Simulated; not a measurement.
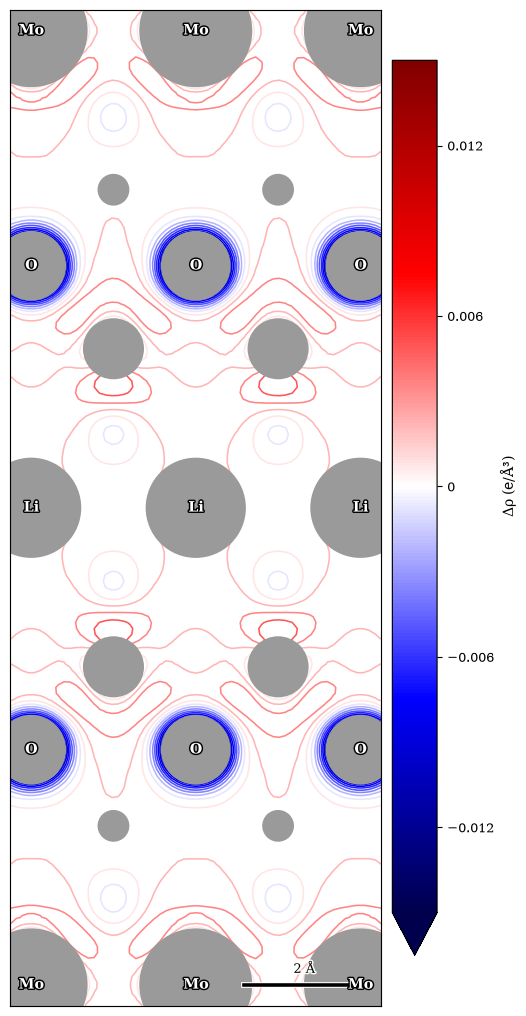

LiMoO2: difference of two self-consistent densities at the same geometry, ρ(PBEsol) − ρ(PBE), on the (010) plane of the conventional cell. Grey discs cover the cores, where the PAW densities can't be compared. Cores are masked to 0.8 Å (Li), 1.0 Å (Mo) and 0.6 Å (O).

Space group R-3m. It comes out metallic at this level (no spin, no Hubbard term), which in such compounds can be an artefact. The cell comes from a database of computed structures, not from a measurement.

Both runs: unnamed code, scalar-relativistic, plane waves and PAW, same cutoff, k-points and PAW files (made with PBE).

Question: What differs between the two levels of theory?

Answer: Against PBE, and outside the masked cores, the largest gain lies at the edge of the masked core of Mo, and the largest loss lies at the edge of the masked core of O. Bader charges are Li +0.89, Mo +1.58 and O −1.24 e with PBE and Li +0.89, Mo +1.56 and O −1.23 e with PBEsol. At this volume the pressure is 4 GPa with PBE and −3 GPa with PBEsol.

Time and hardware: of two timed runs behind this (inputs of 4 atoms), the shorter took 41 s of wall time and the longer 51 s, on one thread of AMD EPYC 7R43 (Zen 3). The hosts were shared, and the program was a development build.
